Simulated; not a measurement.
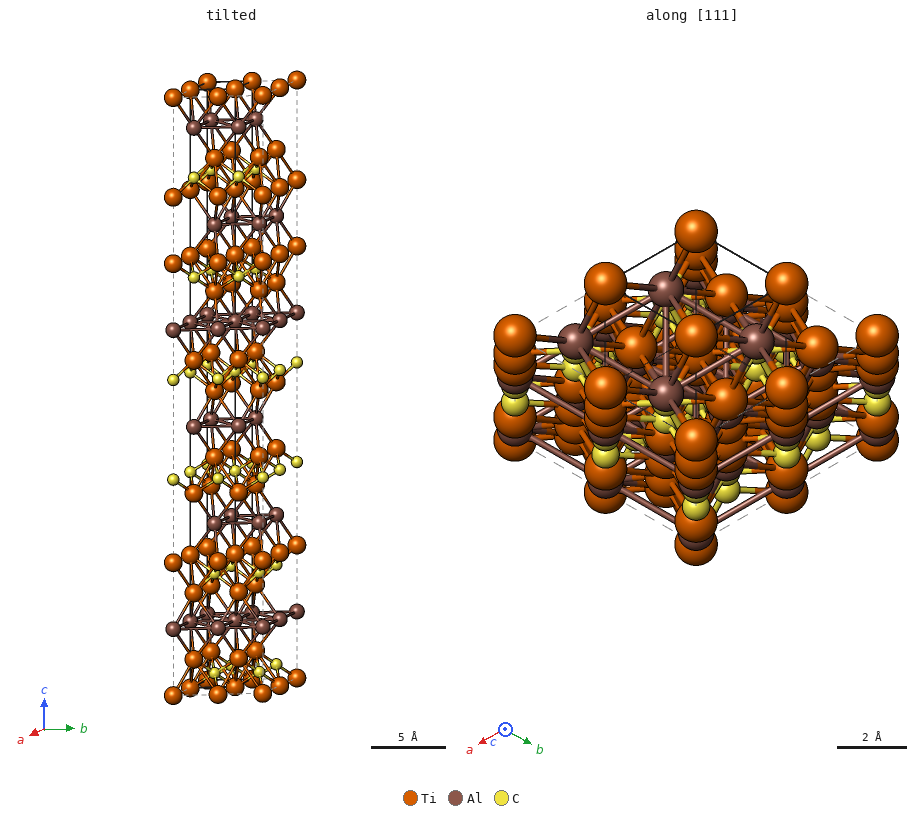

Crystal structure, ball-and-stick style, seen slightly off an axis and along [111]. A block of 2×2×1 cells is shown, with one conventional unit cell in solid outline. Cell: a = 3.055 Å, b = 3.055 Å, c = 41.155 Å, α = 90.00°, β = 90.00°, γ = 120.00°.

Description:

- The structure is one of Ti$_{2}$AlC.
- The atoms follow space group R3m (No. 160); the Bravais lattice is rhombohedral (trigonal R).
- Cell content: 12 Ti, 6 Al, 6 C, that is 6 formula units.
- Neighbours within bonding distance: Ti 9, Al 12 and C 6. Some metal-metal contacts may not be counted.

It derives from a structure listed in the Materials Project. The cell was then strained or its atoms displaced on purpose. It was run through an electronic-structure code as a DFT input.

Cost: the r2SCAN single point behind this (8 atoms in its input) needed 67 s on 2 threads of Intel Xeon Platinum 8259CL (Skylake/Cascade Lake), with a peak memory of 1.1 GiB. The host was shared, so the time is rough. The program was a development build.
